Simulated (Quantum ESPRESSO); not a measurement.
# Energy of TaRu along an even scaling of the cell

System: TaRu (P4/mmm, 2 atoms in the cell).
Method: Kohn-Sham DFT of a periodic cell, PBE, SSSP 1.3 efficiency PBE, no spin polarisation (Quantum ESPRESSO 7.5).

The 7 runs differ only in the geometry, by an even scaling of the cell at fixed fractional positions. The structure derives from an entry of the Crystallography Open Database.

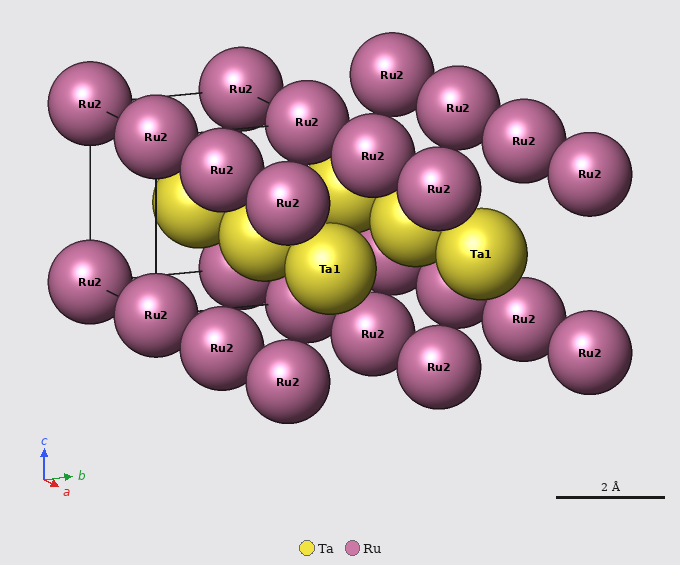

Figure 1. The structure of run 4 (spheres-only view of the cell of the calculation, repeated 3 × 2 × 1, seen slightly off an axis; atoms are numbered from 1 in the order of the input).

### Input of run 4
```
&CONTROL
  calculation = 'scf'
  prefix = 'pwscf'
  outdir = './tmp'
  pseudo_dir = './pseudo'
  tprnfor = .true.
  tstress = .true.
  disk_io = 'low'
/
&SYSTEM
  ibrav = 0
  nat = 2
  ntyp = 2
  ecutwfc = 60
  ecutrho = 440
  nbnd = 22
  occupations = 'smearing'
  smearing = 'fd'
  degauss = 0.00367493
/
&ELECTRONS
  conv_thr = 4d-10
  electron_maxstep = 120
  mixing_beta = 0.5
/
ATOMIC_SPECIES
Ta   180.9479 Ta_pbe_v1.uspp.F.UPF
Ru   101.0700 Ru_ONCV_PBE-1.0.oncvpsp.upf
CELL_PARAMETERS angstrom
   3.0530000000    0.0000000000    0.0000000000
   0.0000000000    3.0530000000    0.0000000000
   0.0000000000    0.0000000000    3.3890000000
ATOMIC_POSITIONS crystal
Ta     0.5000000000    0.5000000000    0.5000000000
Ru     0.0000000000    0.0000000000    0.0000000000
K_POINTS automatic
9 9 8 0 0 0
```

### File pp_density.in of run 4
```
&INPUTPP
  prefix = 'pwscf'
  outdir = './tmp'
  filplot = 'density.dat'
  plot_num = 0
/
&PLOT
  nfile = 1
  filepp(1) = 'density.dat'
  iflag = 3
  output_format = 6
  fileout = 'density.cube'
/
```

### File pp_potential.in of run 4
```
&INPUTPP
  prefix = 'pwscf'
  outdir = './tmp'
  filplot = 'potential.dat'
  plot_num = 11
/
&PLOT
  nfile = 1
  filepp(1) = 'potential.dat'
  iflag = 3
  output_format = 6
  fileout = 'potential.cube'
/
```

Command:
```bash
OMP_NUM_THREADS=1 pw.x -in pw.in > pw.out
OMP_NUM_THREADS=1 pp.x -in pp_density.in > pp_density.out
OMP_NUM_THREADS=1 pp.x -in pp_potential.in > pp_potential.out
```

Run 3 has the same physical settings and fractional positions; its lattice vectors (Å) are:
```
   3.032509    0.000000    0.000000
   0.000000    3.032509    0.000000
   0.000000    0.000000    3.366254
```

### Results, with one run withheld

| run | volume per atom (Å³) | free energy per atom, from the lowest run given (meV) | pressure (GPa) |
| --- | --- | --- | --- |
| 1 | 14.846 | 70.79 | 21.61 |
| 2 | 15.162 | 34.94 | 14.69 |
| 3 | 15.478 | ? | ? |
| 4 | 15.794 | 0.77 | 2.87 |
| 5 | 16.110 | 0.00 | −2.18 |
| 6 | 16.426 | 8.68 | −6.72 |
| 7 | 16.742 | 25.88 | −10.81 |

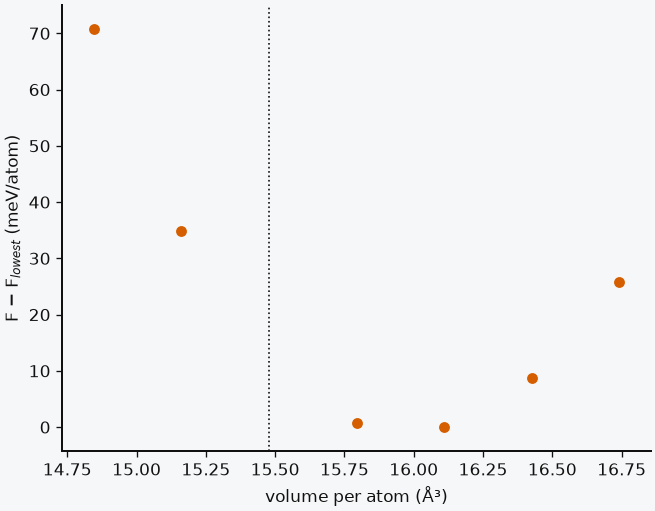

Figure 2. Free energy per atom of the runs given; the dotted line marks run 3.

Estimate the energy of run 3 from the others.

A cubic polynomial in V^(−2/3) (the Birch–Murnaghan form), fitted to the 6 runs given, misses them by under 0.01 meV per atom. With x = V^(−2/3) − 0.15866 Å⁻², it reads F = 0.27343 + 2302.7 x + 1.1449e+06 x² + 9.6621e+05 x³ (meV per atom). At run 3 it gives 12.03 meV per atom, and the run itself gives 12.03. The slope of the fit gives a pressure −dF/dV of 8.56 GPa there, and the run prints 8.47 GPa. The two needn't agree exactly: the fit is approximate, and the printed stress carries an error of its own. The fit has its minimum at 15.975 Å³ per atom, where V d²F/dV² gives 253 GPa. Cell shape and fractional positions are held, so this is the stiffness under even scaling; the relaxed bulk modulus wasn't computed.

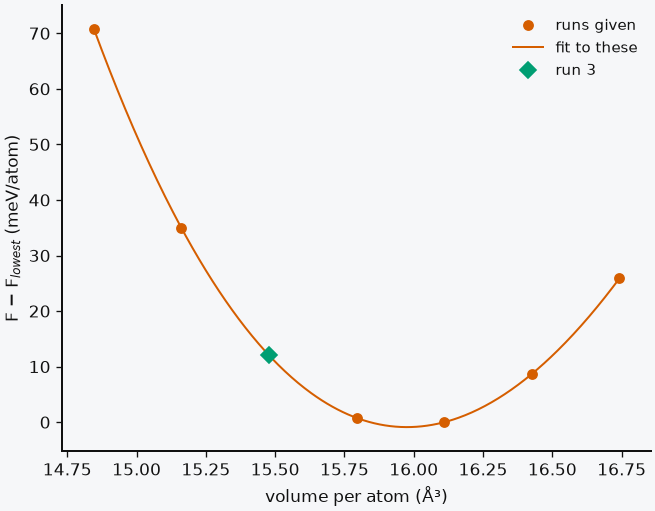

Figure 3. The fit and the withheld run.

### Some lines of the output (run 3)
```
[...]
     number of k points=    75  Fermi-Dirac smearing, width (Ry)=  0.0037
     total energy              =    -330.29468313 Ry
     total energy              =    -330.20586809 Ry
     total energy              =    -330.46801772 Ry
     total energy              =    -330.47102004 Ry
     total energy              =    -330.47135509 Ry
     total energy              =    -330.47138644 Ry
     total energy              =    -330.47138928 Ry
     total energy              =    -330.47138930 Ry
     the Fermi energy is    22.1787 ev
!    total energy              =    -330.47138930 Ry
     The total energy is F=E-TS. E is the sum of the following terms:
     Computing stress (Cartesian axis) and pressure
          total   stress  (Ry/bohr**3)                   (kbar)     P=       84.71
```

Notes on the run: negative rho. Spin–orbit coupling is left out, which matters for Ta.

Cost: 7 timed runs behind this (PBE single point; inputs of 2 atoms) took 33 to 43 s of wall time each (median 34 s), on one thread of Arm Neoverse V2. The hosts were shared with other jobs.
